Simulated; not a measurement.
The calculation's input:

```
crystal:
  lattice:
    - [-3.32299995, 3.32299995, 2.7125001]
    - [3.32299995, -3.32299995, 2.7125001]
    - [3.32299995, 3.32299995, -2.7125001]
  atoms:
    - { symbol: Mn, position: [0.25, 0.25, 0.0], spin: -3.06 }
    - { symbol: Mn, position: [0.75, 0.75, 0.0], spin: 3.06 }
    - { symbol: Sn, position: [0.65900001, 0.15900001, 0.81800002] }
    - { symbol: Sn, position: [0.15900001, 0.34099999, 0.5] }
    - { symbol: Sn, position: [0.34099999, 0.84099999, 0.18199998] }
    - { symbol: Sn, position: [0.84099999, 0.65900001, 0.5] }
basis:
  ecutwfc: 420
kpoints:
  mp_grid: { grid: [10, 10, 10] }
hamiltonian:
  xc: pbe
scf:
  occupations: { method: gaussian, width: 0.1 }
output:
  forces: true
  stress: true
  eigenvalues: true
  populations: true
  write_density: true
  write_potential: true
  elf: true
  volumetric_format: npy
magnetization:
  spin_polarized: true
relax:
  adjacent_minimum: "off"
  f_tol: 0.01
  max_steps: 80
  cell: { stress_tol: 0.05 }
```

Launched as:

```sh
dft run input.yaml --threads 1 --pin off --max-ram 2560MiB --backend cpu --events-out ev --progress --plain --runs-dir out
```

Below, planes, directions and counts refer to the cell of the magnetic structure (a = 6.71 Å, b = 6.71 Å, c = 5.56 Å, α = 90.00°, β = 90.00°, γ = 90.00°).

The fields are those of the relaxed geometry.

Space group I4/mcm; a structure taken from a database or generated by program, which may or may not match a known phase; the SCF solution may not be the lowest one; the program warned that another magnetic order may lie lower; spin-polarised.

The calculation used an electronic-structure code, DFT PBE, scalar-relativistic, plane waves, PAW.

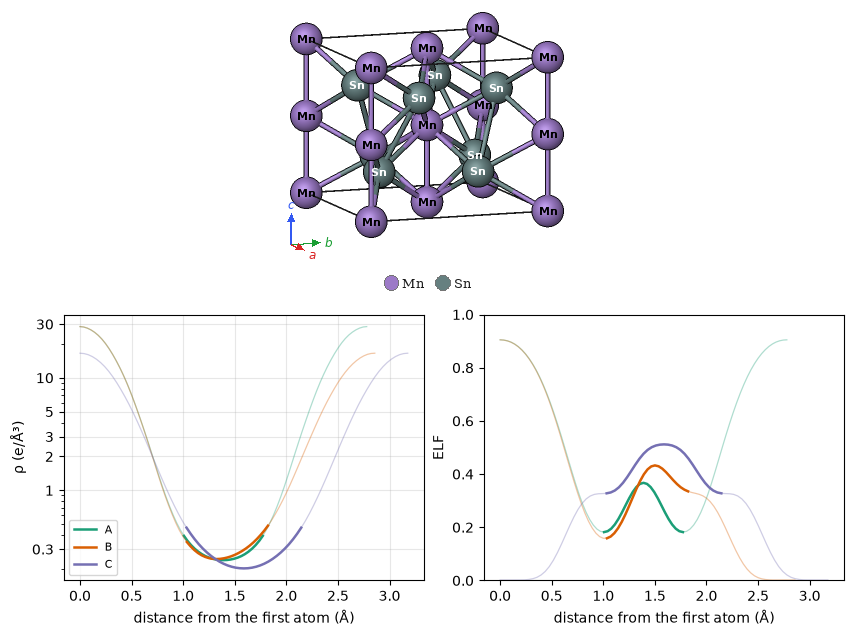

MnSn$_{2}$. Valence pseudo-density and ELF along straight lines between neighbouring atoms. Thin, pale parts lie inside the atomic spheres. The structure is drawn too.

The density is the valence pseudo-density of a PAW calculation; it isn't the true density close to the nuclei.

Which curve belongs to which contact (Mn–Mn, Mn–Sn and Sn–Sn)? The first atom named is at distance zero.

Answer. Curve A: Mn–Mn (2.78 Å): ρ is about 0.24 e/Å³ halfway; the ELF is about 0.35 at the midpoint. Curve B: Mn–Sn (2.86 Å): ρ at the midpoint is about 0.25 e/Å³; the ELF is about 0.40 at the midpoint. Curve C: Sn–Sn (3.18 Å): ρ is about 0.2 e/Å³ halfway; the ELF reaches about 0.50 near the midpoint.

Timing: the PBE cell relaxation behind this (6 atoms in its input) took 23 min (wall time) on one thread of AMD EPYC 7R43 (Zen 3), with a peak memory of 1.2 GiB. The host was shared with other jobs. The program was a development build.
